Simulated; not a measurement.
# Calculations on SnO₂

### Relaxation

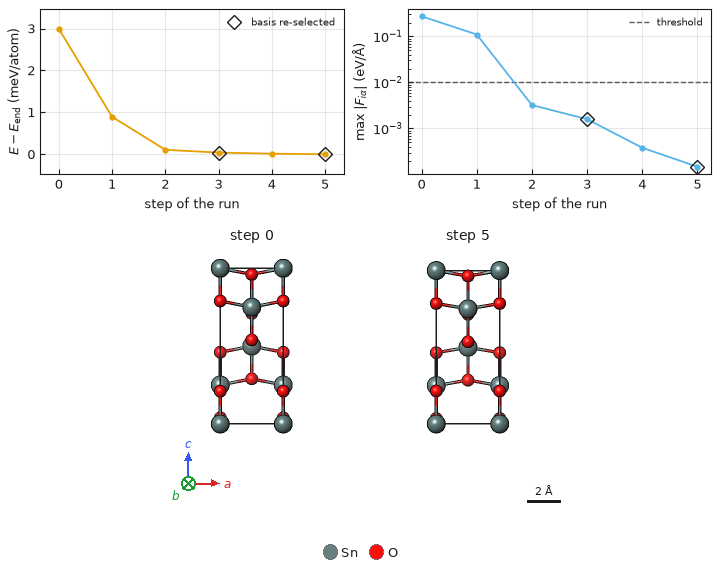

First and last geometry of a relaxation of a crystal of SnO₂ (set up in I4_1/amd), with the history of the run. The picture is a ball-and-stick view of the conventional cell (2 times the calculation's cell), seen along the b axis. Lengths and directions refer to the drawn axes.

Case: volume × 0.88, shape and atoms relaxed.

Level of theory: DFT LDA, scalar-relativistic, plane waves, PAW.

Input
```yaml
crystal:
  lattice:
    - [-1.9262734454, 1.9262734454, 4.7619718051]
    - [1.9262734454, -1.9262734454, 4.7619718051]
    - [1.9262734454, 1.9262734454, -4.7619718051]
  atoms:
    - { symbol: Sn, position: [0.75, 0.25, 0.5] }
    - { symbol: Sn, position: [0.0, 0.0, 0.0] }
    - { symbol: O, position: [0.7896781471, 0.7896781471, 0.0] }
    - { symbol: O, position: [0.9603218529, 0.4603218529, 0.5] }
    - { symbol: O, position: [0.2103218529, 0.2103218529, 0.0] }
    - { symbol: O, position: [0.5396781471, 0.0396781471, 0.5] }
basis:
  ecutwfc: 420
kpoints:
  mp_grid: { grid: [10, 10, 10] }
hamiltonian:
  xc: lda
scf:
  occupations: { method: gaussian, width: 0.02 }
output:
  forces: true
  stress: true
  eigenvalues: true
relax:
  adjacent_minimum: "off"
  f_tol: 0.01
  max_steps: 30
  cell: { stress_tol: 0.1, fix: [volume] }
```

Run as
```bash
dft run input.yaml --threads 1 --pin off --max-ram 2560MiB --backend cpu --events-out ev --progress --plain --runs-dir out
```

> What do the curves and the structures tell?

It converged. After 3 accepted moves (5 points after the start) the energy has fallen by 3.0 meV per atom. Largest force component: 0.27 eV/Å at the start, 0.00015 eV/Å at the end. The pressure goes from 27.76 to 25.16 GPa. At 2 points the geometry stayed and the basis and grid were re-selected for the new cell (energy shift of 0.1 meV per atom at most each time). The largest moves relative to the cell, 0.038 Å, are those of O3, O4, O5 and O6. O4 goes along +c. Sn stays in place. The drawn cell changes at constant volume: a = b 3.853 → 3.882 Å (+0.8 %), c 9.524 → 9.382 Å (−1.5 %). Among the contacts that change: Sn1–O4 2.003 → 2.012 Å, Sn1–O3 1.963 → 1.969 Å. Bond angles that change, for instance: O4–Sn2–O4 157.8° → 160.5°, Sn2–O4–Sn2 157.8° → 160.5°. The space group stays I4_1/amd (No. 141).

### Relaxation

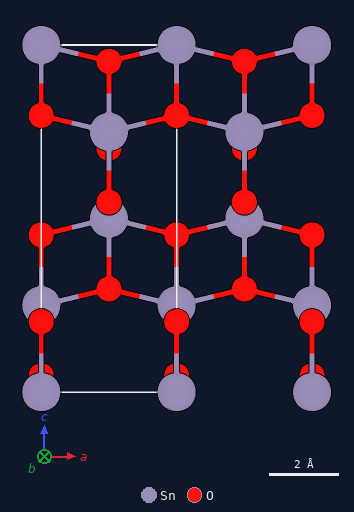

Starting structure of a crystal of SnO2 (set up in I4_1/amd). The picture is a ball-and-stick view of the conventional cell (2 times the calculation's cell), repeated 2 × 1 × 1 with one cell outlined, seen along the b axis. Lengths and directions refer to the drawn axes.

Case: volume × 0.97, shape and atoms relaxed.

Method: DFT LDA, scalar-relativistic, plane waves, PAW.

The input:
```yaml
crystal:
  lattice:
    - [-1.9660499174, 1.9660499174, 5.0387484403]
    - [1.9660499174, -1.9660499174, 5.0387484403]
    - [1.9660499174, 1.9660499174, -5.0387484403]
  atoms:
    - { symbol: Sn, position: [0.75, 0.25, 0.5] }
    - { symbol: Sn, position: [0.0, 0.0, 0.0] }
    - { symbol: O, position: [0.7969975833, 0.7969975833, 0.0] }
    - { symbol: O, position: [0.9530024167, 0.4530024167, 0.5] }
    - { symbol: O, position: [0.2030024167, 0.2030024167, 0.0] }
    - { symbol: O, position: [0.5469975833, 0.0469975833, 0.5] }
basis:
  ecutwfc: 420
kpoints:
  mp_grid: { grid: [10, 10, 10] }
hamiltonian:
  xc: lda
scf:
  occupations: { method: gaussian, width: 0.02 }
output:
  forces: true
  stress: true
  eigenvalues: true
relax:
  adjacent_minimum: "off"
  f_tol: 0.01
  max_steps: 30
  cell: { stress_tol: 0.1, fix: [volume] }
```

Run as
```bash
dft run input.yaml --threads 1 --pin off --max-ram 2560MiB --backend cpu --events-out ev --progress --plain --runs-dir out
```

Question: What does the optimiser find from here?

Answer: The largest moves relative to the cell, 0.018 Å, are those of O3, O4, O5 and O6. O3 goes along −c. Sn stays in place. The drawn cell changes at constant volume: a = b 3.932 → 3.942 Å (+0.2 %), c 10.077 → 10.029 Å (−0.5 %). Among the contacts that change: Sn1–O4 2.046 → 2.054 Å. The space group stays I4_1/amd (No. 141). After 2 accepted moves (3 points after the start) the energy has fallen by 6.1 meV per cell of the calculation. The largest force component goes from 0.2 to 0.0024 eV/Å. Pressure: 6.12 GPa at the start and 5.28 GPa at the end. At 1 point the geometry stayed and the basis and grid were re-selected for the new cell (energy shift of 0.1 meV per cell of the calculation at most each time).

### A change

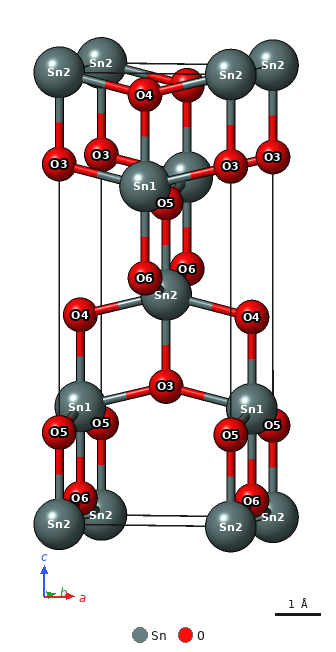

Reference structure: crystalline SnO2 (set up in I4_1/amd). The picture is a ball-and-stick view of the conventional cell (2 times the calculation's cell), seen from a free direction. Lengths and directions refer to the drawn axes.

The calculation used DFT LDA, scalar-relativistic, plane waves, PAW. Settings: plane-wave cutoff 420 eV; k-point mesh 10 × 10 × 10; occupations gaussian; smearing width 0.02 eV; no spin polarisation.

Change: The volume is changed by +6.0 %. The cell's shape and the atoms are relaxed at that volume.

What does the calculation give for the changed structure?

Answer. Energy change: +22.2 meV per atom. The pressure goes from 0.0 to −8.4 GPa. Cell: a = b 3.972 → 4.041 Å (+1.7 %), c 10.180 → 10.425 Å (+2.4 %). Volume +6.0 %. The largest moves relative to the cell, 0.029 Å, are those of O3, O4, O5 and O6. O5 goes along −c. Sn stays in place. Among the bonded contacts that change: O–Sn 2.043 → 2.086 Å, O–Sn 2.067 → 2.087 Å. The space group stays I4_1/amd (No. 141).

The changed structure in the same view:

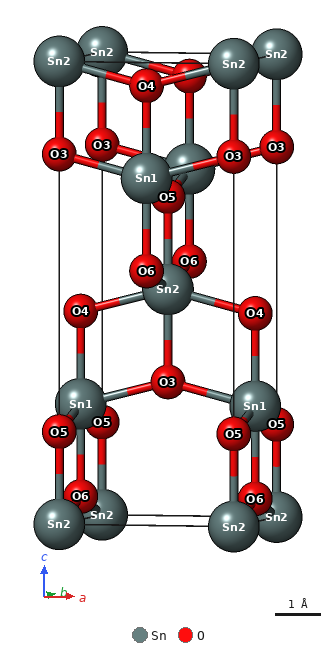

Wall times with 6 atoms in the input: LDA fixed-volume relaxation (3 runs), 2.2 to 2.5 min each on one thread of Intel Xeon at 2.5 GHz (Skylake/Cascade Lake); LDA cell relaxation, 4.2 min on one thread of AMD EPYC (Zen 3). Each time covers all that its run computed. The hosts were shared with other jobs. The program was a development build.
